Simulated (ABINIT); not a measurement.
## Electronic-structure run of C (part 1 of 2)

The run: band-structure run of C (4 atoms in the cell). Method and program: Kohn-Sham DFT of a periodic cell, PBEsol, JTH PAW PBE v2.0, no spin polarisation (ABINIT 10.8.3).

The structure derives from a Materials Project entry.

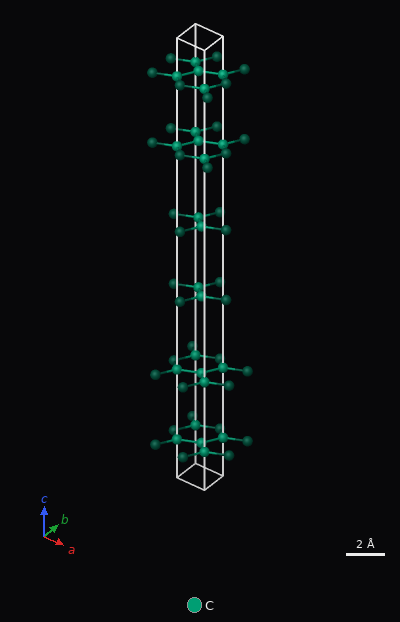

The input geometry (ball-and-stick view of the cell 3 times as large as that of the calculation, set on its symmetry axes, seen slightly off an axis; neighbours outside the cell are drawn fainter). An atom can appear more than once, as a periodic image.

## Summary

- outcome: converged
- space group (tolerance 0.01 Å): R-3m (166)
- electrons treated: 16
- free energy: −623.5489 eV
- Fermi energy: 3.193 eV
- gap on the k-point mesh: 0.18 eV
- gap on the band path: 0.07 eV
- pressure: −2.38 GPa
- largest force (length of the vector): 0.007 eV/Å
- hardware: 1 thread of Arm Neoverse V2, 24 GiB of memory available, shared host
- wall time: 9.8 min
- peak memory: 0.39 GiB

## Input
```
# Datasets: ground state, then fixed potential
ndtset 2

# Pseudopotentials
pp_dirpath "./"
pseudos "C.GGA_PBE-JTH.xml"

# Structure
acell 15.8815020349 15.8815020349 15.8815020349
rprim
     0.1467359800     0.0847180575     0.9855411726
    -0.1467359800     0.0847180575     0.9855411726
     0.0000000000    -0.1694361151     0.9855411726
ntypat 1
znucl 6
natom 4
typat 1 1 1 1
xred
     0.0871730800     0.0871730800     0.0871730800
     0.7538500600     0.7538500600     0.7538500600
     0.2461499400     0.2461499400     0.2461499400
     0.9128269200     0.9128269200     0.9128269200

# Plane-wave basis
ecut 19.0
pawecutdg 38.0
pawxcdev 0
pawovlp 30

# Exchange and correlation
ixc -116133

# Bands and occupations
occopt 3
tsmear 0.00183747

# SCF cycle
nstep 100

# Output
iomode 3
prtwf 0
prteig 0
prtebands 0
enunit 1
prtden1 1

# Dataset 1
kptopt1 1
ngkpt1 12 12 12
nshiftk1 1
shiftk1 0.0 0.0 0.0
nband1 12
tolvrs1 1.0e-9

# Dataset 2: bands along G-L-B1
iscf2 -2
getden2 1
nband2 18
nbdbuf2 4
tolwfr2 1.0e-11
kptopt2 -2
ndivsm2 6
prteig2 1
kptbounds2
     0.0000000000     0.0000000000     0.0000000000
     0.5000000000     0.0000000000     0.0000000000
     0.5000000000     0.1715928569    -0.1715928569
```

Command:
```bash
abinit run.abi > log 2>&1
```

## Log
```
.Version 10.8.3 of ABINIT
 DATASET    1 : space group R-3 m (#166); Bravais hR (rhombohedral)
================================================================================
 Values of the parameters that define the memory need for DATASET  1.
     intxc =       0    ionmov =       0      iscf =      17    lmnmax =       8
     lnmax =       4     mgfft =      64  mpssoang =       2    mqgrid =    3001
     natom =       4  nloc_mem =       2    nspden =       1   nspinor =       1
    nsppol =       1      nsym =      12    n1xccc =       1    ntypat =       1
    occopt =       3   xclevel =       2
       mpw =        1187          nfft =      262144          nkpt =         189
 PAW method is used; the additional fine FFT grid is defined by:
   mgfftf=        90    nfftf =    729000
================================================================================
================================================================================

 DATASET    2 : space group R-3 m (#166); Bravais hR (rhombohedral)
================================================================================
 Values of the parameters that define the memory need for DATASET  2.
     intxc =       0    ionmov =       0      iscf =      -2    lmnmax =       8
     lnmax =       4     mgfft =      64  mpssoang =       2    mqgrid =    3001
     natom =       4  nloc_mem =       2    nspden =       1   nspinor =       1
    nsppol =       1      nsym =      12    n1xccc =       1    ntypat =       1
    occopt =       3   xclevel =       2
       mpw =        1191          nfft =      262144          nkpt =          17
 PAW method is used; the additional fine FFT grid is defined by:
   mgfftf=        90    nfftf =    729000
================================================================================
================================================================================

--------------------------------------------------------------------------------
------------- Echo of variables that govern the present computation ------------
--------------------------------------------------------------------------------
 -outvars: echo values of preprocessed input variables --------
            acell      1.5881502035E+01  1.5881502035E+01  1.5881502035E+01 Bohr
              amu      1.20110000E+01
             ecut      1.90000000E+01 Hartree
           enunit           1
           getden1          0
           getden2          1
             iscf1         17
             iscf2         -2
                       outvar_i_n : Printing only first  50 k-points.
              ixc     -116133
           jdtset        1    2
                       outvar_i_n : Printing only first  50 k-points.
           kptopt1          1
           kptopt2         -2
         kptrlatt       12    0    0      0   12    0      0    0   12
          kptrlen1     5.59293063E+01
          kptrlen2     3.00000000E+01
            natom           4
            nband1         12
            nband2         18
           nbdbuf1          0
           nbdbuf2          4
           ndtset           2
           ndivsm1          0
           ndivsm2          6
            ngfft          64      64      64
          ngfftdg          90      90      90
             nkpt1        189
             nkpt2         17
            nstep         100
             nsym          12
           ntypat           1
                       prtocc : prtvol=0, do not print more k-points.
           occopt           3
        pawecutdg      3.80000000E+01 Hartree
          pawovlp      3.0000000000E+01
         pawxcdev           0
        prtebands           0
           prteig1          0
           prteig2          1
            prtwf           0
            rprim      1.4673598000E-01  8.4718057500E-02  9.8554117260E-01
                      -1.4673598000E-01  8.4718057500E-02  9.8554117260E-01
                       0.0000000000E+00 -1.6943611510E-01  9.8554117260E-01
           shiftk1     0.00000000E+00  0.00000000E+00  0.00000000E+00
           shiftk2     5.00000000E-01  5.00000000E-01  5.00000000E-01
          spgroup         166
           tolvrs1     1.00000000E-09
           tolvrs2     0.00000000E+00
           tolwfr1     0.00000000E+00
           tolwfr2     1.00000000E-11
           tsmear      1.83747000E-03 Hartree
            typat      1  1  1  1
           useylm           1
                       outvars : Printing only first  50 k-points.
           xangst     -2.7545974538E-18 -7.3261394707E-11  2.1660632052E+00
                      -2.3194352894E-17 -6.3354551568E-10  1.8731549662E+01
                       2.8306542504E-17 -2.0686759245E-10  6.1162956269E+00
                      -5.8422179527E-17 -7.6715171048E-10  2.2681782083E+01
            xcart     -5.2054347748E-18 -1.3844397160E-10  4.0932662292E+00
                      -4.3830974638E-17 -1.1972275129E-09  3.5397498774E+01
                       5.3491612905E-17 -3.9092309406E-10  1.1558123640E+01
                      -1.1040191898E-16 -1.4497066298E-09  4.2862356185E+01
             xred      8.7173080000E-02  8.7173080000E-02  8.7173080000E-02
                       7.5385006000E-01  7.5385006000E-01  7.5385006000E-01
                       2.4614994000E-01  2.4614994000E-01  2.4614994000E-01
                       9.1282692000E-01  9.1282692000E-01  9.1282692000E-01
            znucl        6.00000

================================================================================

 chkinp: Checking input parameters for consistency, jdtset=   1.

 chkinp: Checking input parameters for consistency, jdtset=   2.

================================================================================
== DATASET  1 ==================================================================

--- !DatasetInfo
iteration_state: {dtset: 1, }
dimensions: {natom: 4, nkpt: 189, mband: 12, nsppol: 1, nspinor: 1, nspden: 1, mpw: 1187, }
cutoff_energies: {ecut:  19.0, pawecutdg:  38.0, }
electrons: {nelect:   1.60000000E+01, charge:   0.00000000E+00, occopt:   3.00000000E+00, tsmear:   1.83747000E-03, }
meta: {optdriver: 0, ionmov: 0, optcell: 0, iscf: 17, paral_kgb: 0, }
...

 Real(R)+Recip(G) space primitive vectors, cartesian coordinates (Bohr,Bohr^-1):
 R(1)=  2.3303878  1.3454500 15.6518741  G(1)=  0.2145566  0.1238743  0.0212967
 R(2)= -2.3303878  1.3454500 15.6518741  G(2)= -0.2145566  0.1238743  0.0212967
 R(3)=  0.0000000 -2.6909000 15.6518741  G(3)=  0.0000000 -0.2477486  0.0212967
 Unit cell volume ucvol=  2.9445122E+02 bohr^3
 Angles (23,13,12)=  1.68756378E+01  1.68756378E+01  1.68756378E+01 degrees

 Coarse grid specifications (used for wave-functions):

 getcut: wavevector=  0.0000  0.0000  0.0000  ngfft=  64  64  64
         ecut(hartree)=     19.000   => boxcut(ratio)=   2.05603

 Fine grid specifications (used for densities):

 getcut: wavevector=  0.0000  0.0000  0.0000  ngfft=  90  90  90
         ecut(hartree)=     38.000   => boxcut(ratio)=   2.04221

--- Pseudopotential description ------------------------------------------------
- pspini: atom type   1  psp file is ./C.GGA_PBE-JTH.xml
 Pseudopotential format is: paw10
 basis_size (lnmax)=  4 (lmn_size=  8), orbitals=   0   0   1   1
 Spheres core radius: rc_sph= 1.50736703
 Shapefunction is SIN type: shapef(r)=[sin(pi*r/rshp)/(pi*r/rshp)]**2
 Radius for shape functions =  1.30052589
 Compensation charge density is not taken into account in XC energy/potential

   2.79953365E+02                                ecore*ucvol(ha*bohr**3)
--------------------------------------------------------------------------------

================================================================================

--- !BeginCycle
iteration_state: {dtset: 1, }
solver: {iscf: 17, nstep: 100, nline: 4, wfoptalg: 10, }
tolerances: {tolvrs: 1.00E-09, }
...

     iter   Etot(hartree)      deltaE(h)  residm     nres2
 ETOT  1  -22.967507536475    -2.297E+01 7.565E-02 1.961E+02
 ETOT  2  -22.926463871526     4.104E-02 1.279E-02 2.188E+01
 ETOT  3  -22.914802085416     1.166E-02 1.788E-02 9.976E-01
 ETOT  4  -22.915017431601    -2.153E-04 5.590E-03 1.276E-01
 ETOT  5  -22.915000537927     1.689E-05 3.037E-03 2.658E-02
 ETOT  6  -22.915001956910    -1.419E-06 1.111E-03 2.563E-03
 ETOT  7  -22.915001296883     6.600E-07 8.702E-04 4.661E-04
 ETOT  8  -22.915000790728     5.062E-07 1.316E-03 7.810E-05
 ETOT  9  -22.915000628011     1.627E-07 7.558E-04 2.647E-05
 ETOT 10  -22.915000555517     7.249E-08 6.151E-04 9.636E-07
 ETOT 11  -22.915000555074     4.430E-10 2.636E-04 2.018E-07
 ETOT 12  -22.915000554906     1.686E-10 3.986E-04 5.019E-08
 ETOT 13  -22.915000554858     4.730E-11 1.769E-04 7.258E-09
 ETOT 14  -22.915000554855     3.411E-12 2.206E-04 1.750E-09
 ETOT 15  -22.915000554853     2.125E-12 7.865E-05 1.732E-10

 At SCF step   15       nres2   =  1.73E-10 < tolvrs=  1.00E-09 =>converged.

 Cartesian components of stress tensor (hartree/bohr^3)
  sigma(1 1)=  1.14094631E-04  sigma(3 2)=  1.13069147E-13
  sigma(2 2)=  1.14094633E-04  sigma(3 1)=  0.00000000E+00
  sigma(3 3)=  1.43542880E-05  sigma(2 1)=  0.00000000E+00

--- !ResultsGS
iteration_state: {dtset: 1, }
comment   : Summary of ground state results
lattice_vectors:
- [  2.3303878,   1.3454500,  15.6518741, ]
- [ -2.3303878,   1.3454500,  15.6518741, ]
- [  0.0000000,  -2.6909000,  15.6518741, ]
lattice_lengths: [  15.88150,   15.88150,   15.88150, ]
lattice_angles: [ 16.876,  16.876,  16.876, ] # degrees, (23, 13, 12)
lattice_volume:   2.9445122E+02
convergence: {deltae:  2.125E-12, res2:  1.732E-10, residm:  7.865E-05, diffor: null, }
etotal    :  -2.29150006E+01
entropy   :   0.00000000E+00
fermie    :   1.17333457E-01
cartesian_stress_tensor: # hartree/bohr^3
- [  1.14094631E-04,   0.00000000E+00,   0.00000000E+00, ]
- [  0.00000000E+00,   1.14094633E-04,   1.13069147E-13, ]
- [  0.00000000E+00,   1.13069147E-13,   1.43542880E-05, ]
pressure_GPa:  -2.3786E+00
xred      :
- [  8.7173E-02,   8.7173E-02,   8.7173E-02,  C]
- [  7.5385E-01,   7.5385E-01,   7.5385E-01,  C]
- [  2.4615E-01,   2.4615E-01,   2.4615E-01,  C]
- [  9.1283E-01,   9.1283E-01,   9.1283E-01,  C]
cartesian_forces: # hartree/bohr
- [  2.65953941E-20,   1.08351383E-19,   9.15331034E-05, ]
- [  5.40169377E-20,   1.18993491E-19,  -1.34199304E-04, ]
- [ -1.31489316E-19,  -9.18884364E-20,   1.34199304E-04, ]
- [  5.08769842E-20,  -1.35456437E-19,  -9.15331034E-05, ]
force_length_stats: {min:   9.15331034E-05, max:   1.34199304E-04, mean:   1.12866204E-04, }
...

 Integrated electronic density in atomic spheres:
 ------------------------------------------------
 Atom  Sphere_radius  Integrated_density
    1        1.50737          2.72712827
    2        1.50737          2.72629912
    3        1.50737          2.72629912
    4        1.50737          2.72712827

================================================================================

 ----iterations are completed or convergence reached----

 Mean square residual over all n,k,spin=   16.209E-08; max=  78.647E-06
 reduced coordinates (array xred) for    4 atoms
       0.087173080000      0.087173080000      0.087173080000
       0.753850060000      0.753850060000      0.753850060000
       0.246149940000      0.246149940000      0.246149940000
       0.912826920000      0.912826920000      0.912826920000
 rms dE/dt=  1.7978E-03; max dE/dt=  2.1005E-03; dE/dt below (all hartree)
    1      -0.001432664614     -0.001432664614     -0.001432664614
    2       0.002100470615      0.002100470615      0.002100470615
    3      -0.002100470615     -0.002100470615     -0.002100470615
    4       0.001432664614      0.001432664614      0.001432664614

 cartesian coordinates (angstrom) at end:
    1     -0.00000000000000    -0.00000000007326     2.16606320517038
    2     -0.00000000000000    -0.00000000063355    18.73154966167859
    3      0.00000000000000    -0.00000000020687     6.11629562691711
    4     -0.00000000000000    -0.00000000076715    22.68178208342533

 cartesian forces (hartree/bohr) at end:
    1      0.00000000000000     0.00000000000000     0.00009153310341
    2      0.00000000000000     0.00000000000000    -0.00013419930398
    3     -0.00000000000000    -0.00000000000000     0.00013419930398
    4      0.00000000000000    -0.00000000000000    -0.00009153310341
 frms,max,avg= 6.6317120E-05 1.3419930E-04   0.000E+00  0.000E+00  0.000E+00 h/b

 cartesian forces (eV/Angstrom) at end:
    1      0.00000000000000     0.00000000000000     0.00470682142288
    2      0.00000000000000     0.00000000000000    -0.00690080566904
    3     -0.00000000000000    -0.00000000000000     0.00690080566904
    4      0.00000000000000    -0.00000000000000    -0.00470682142288
 frms,max,avg= 3.4101634E-03 6.9008057E-03   0.000E+00  0.000E+00  0.000E+00 e/A
 length scales= 15.881502034900 15.881502034900 15.881502034900 bohr
              =  8.404128946077  8.404128946077  8.404128946077 angstroms
 Fermi (or HOMO) energy (eV) =   3.19281   Average Vxc (eV)=  -9.13235
 Eigenvalues (   eV  ) for nkpt= 189  k points:
 kpt#   1, nband= 12, wtk=  0.00058, kpt=  0.0000  0.0000  0.0000 (reduced coord)
 -16.31249  -16.25836   -4.75099   -4.12765    0.19007    0.19007    0.19255    0.19255
   6.22906    9.87757   11.47631   11.48095
 prteigrs : prtvol=0 or 1, do not print more k-points.

--- !EnergyTerms
iteration_state     : {dtset: 1, }
comment             : Components of total free energy in Hartree
kinetic             :  1.35925796076472E+01
hartree             :  1.09005236717350E+01
xc                  : -8.45929203583762E+00
Ewald energy        : -1.14586071125978E+01
psp_core            :  9.50763144661765E-01
local_psp           : -3.14881008119307E+01
PAW spherical_terms :  3.04719198107333E+00
internal            : -2.29149415552489E+01
'-kT*entropy'       : -5.96275308256767E-05
total_energy        : -2.29150011827797E+01
total_energy_eV     : -6.23548948011730E+02
...

--- !EnergyTermsDC
iteration_state     : {dtset: 1, }
comment             : '"Double-counting" decomposition of free energy'
band_energy         : -3.48478520590731E+00
Ewald energy        : -1.14586071125978E+01
psp_core            :  9.50763144661765E-01
xc_dc               : -1.05229942102535E+01
PAW spherical_terms :  1.60068245677478E+00
internal            : -2.29149409273221E+01
'-kT*entropy'       : -5.96275308256767E-05
total_energy_dc     : -2.29150005548529E+01
total_energy_dc_eV  : -6.23548930924971E+02
...

--- !EnergyTermsWithPAWCore
iteration_state     : {dtset: 1, }
comment             : 'Components of total free energy, including PAW core contributions'
Total energy        : -1.51791496220459E+02
Total energy DC     : -1.51791495592532E+02
Total energy (eV)   : -4.13045703251028E+03
Total energy DC (eV): -4.13045701542352E+03
...

 Cartesian components of stress tensor (hartree/bohr^3)
  sigma(1 1)=  1.14094631E-04  sigma(3 2)=  1.13069147E-13
  sigma(2 2)=  1.14094633E-04  sigma(3 1)=  0.00000000E+00
  sigma(3 3)=  1.43542880E-05  sigma(2 1)=  0.00000000E+00

-Cartesian components of stress tensor (GPa)         [Pressure= -2.3786E+00 GPa]
- sigma(1 1)=  3.35677994E+00  sigma(3 2)=  3.32660917E-09
- sigma(2 2)=  3.35677998E+00  sigma(3 1)=  0.00000000E+00
- sigma(3 3)=  4.22317735E-01  sigma(2 1)=  0.00000000E+00
```
